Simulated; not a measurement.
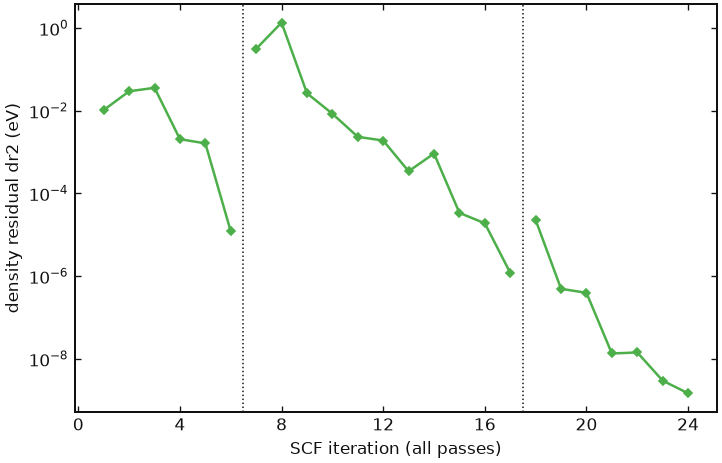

Convergence history. SCF iterations of a calculation: density residual dr2. The run: Te₂Mo (P6_3/mmc, 6 atoms in the cell), by DFT, HSE06, plane waves, PAW; cutoff 420 eV, 6×6×2 k-mesh, fixed occupations. The run starts with a semilocal functional; after that each stretch between dotted lines is one SCF of the hybrid functional between two exact rebuilds of the exchange operator by the outer loop. The starting density is a sum of atomic densities corrected by a trained network. The program stopped passes 1 and 2 early, since the exchange operator was about to change.

Converged, in 24 iterations in all. There are 3 passes, of 6, 11 and 7 iterations. In pass 2, the residual falls unevenly and jumps up by a factor of two or more twice on the way down. The residual starts near 0.01 and ends near 10⁻⁹ eV.

The HSE06 single point behind this (6 atoms in its input) took 85 s of wall time on 4 threads of Intel Xeon 6975P-C (Granite Rapids), with a peak memory of 3.2 GiB. The host was shared, and the program was a development build.
